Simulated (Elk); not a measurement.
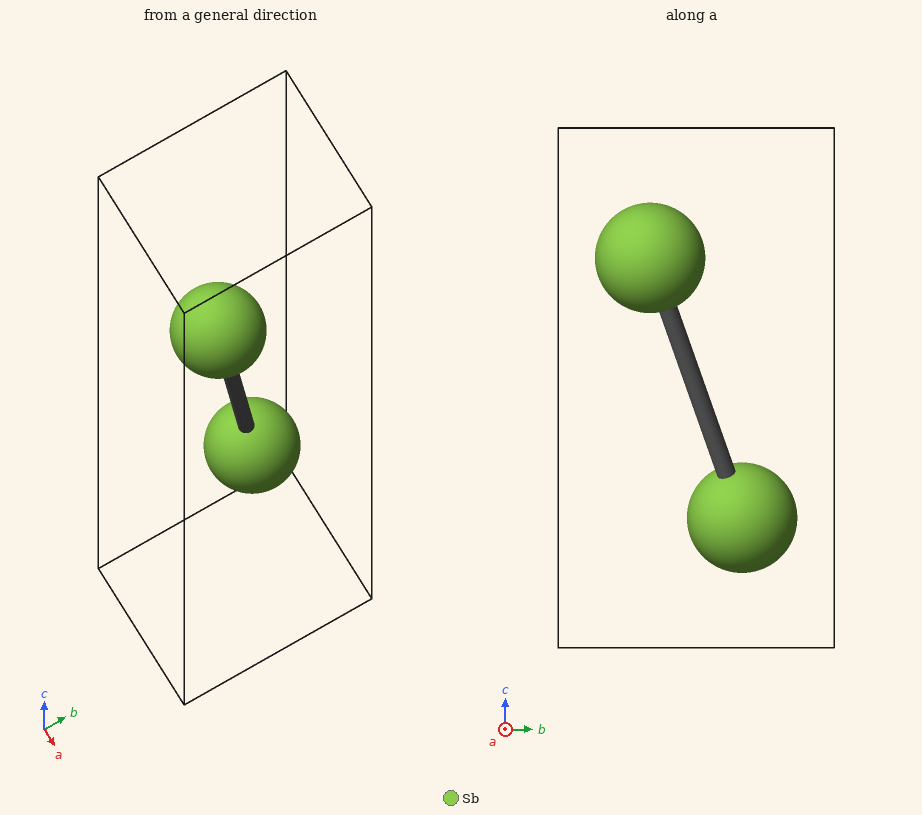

The image is a ball-and-stick drawing of a crystal, viewed from a general direction and along the a axis. Lines trace the edges of the conventional unit cell.

Size of the cell: a = 3.355 Å, b = 3.355 Å, c = 5.470 Å, α = 90.00°, β = 90.00°, γ = 120.00°.

> How many atoms does the box hold, once sharing is allowed for?

2 (antimony), counting shared atoms by their share.

> Give the space group.

P6_3/mmc (No. 194), with Sb on 2c.

> Which prototype does it follow?

Hexagonal close-packed (Mg type).

The cell started as a structure listed in the Materials Project. Earlier steps of the study may have refined or changed the cell and positions. It was run through Elk as a DFT input.

Time and hardware: the Elk run behind this (2 atoms in its input) took 95 s of wall time on one thread of Arm Neoverse N1. Launch command: `OMP_NUM_THREADS=1 elk`. The host was shared, so the time is rough.
